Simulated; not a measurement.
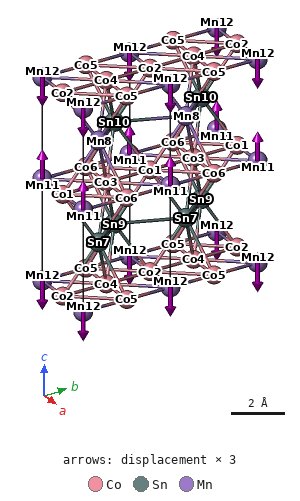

A relaxation of solid MnCo2Sn (set up in P-6m2). The starting structure is drawn; purple arrows show the displacements (the part carried along by the change of the cell is left out), 3 times their true length.

A ball-and-stick model of the cell of the calculation, repeated 1 × 2 × 1 with one cell outlined, seen slightly off an axis.

Case: 3 of 6 Sn sites taken by Mn, cell and atoms relaxed.

Method: DFT PBEsol, scalar-relativistic, plane waves, PAW. Set-up: plane-wave cutoff 420 eV; k-point mesh 12 × 12 × 6; occupations gaussian; smearing width 0.1 eV; collinear spin; cell and atoms relaxed; force threshold 0.015 eV/Å; at most 60 steps.

Which element moves most?

Answer. Manganese: up to 0.39 Å, against 0.05 Å for cobalt.

Describe the change and its energy.

Answer. The largest moves relative to the cell, 0.39 Å, are those of Mn11 and Mn12. Mn12 goes along −c. Largest moves by element: Mn 0.39 Å, Co 0.05 Å. Sn stays in place. The volume changes by +1.2 %, with a = b 5.017 → 4.952 Å (−1.3 %), c 8.057 → 8.367 Å (+3.9 %). Among the contacts that change: Co1–Sn9 2.481 → 2.588 Å, Co1–Co3 2.508 → 2.421 Å, Co1–Sn7 2.481 → 2.553 Å, Mn8–Sn10 2.896 → 2.859 Å. Among the angles between lasting bonds that change: Co2–Mn12–Co2 180.0° → 164.0°, Co2–Mn12–Co5 60.0° → 57.9°. The space group stays P-6m2 (No. 187). Over 5 accepted moves (7 points after the start) the energy falls by 36.9 meV per atom. Largest force component: 0.63 eV/Å at the start, 0.0022 eV/Å at the end. The pressure goes from 3.98 to 0.02 GPa. The SCF was repeated twice at an unchanged geometry on a basis and grid sized afresh for the cell, which shifted the energy by 0.3 meV per atom at most. The program noted that the starting moments weren't kept. The run may lie on a higher electronic state than the lowest, so the end point isn't shown to be the ground-state structure.

The PBEsol cell relaxation behind this (12 atoms in its input) needed 21 min (wall time) on 2 threads of virtual AMD Turin (Zen 5), with a peak memory of 2.4 GiB. Launch command: `dft run input.yaml --threads 2 --pin off --max-ram 5120MiB --backend cpu --events-out ev --progress --plain --runs-dir out`. The host was shared, so the time is rough. The program was a development build.
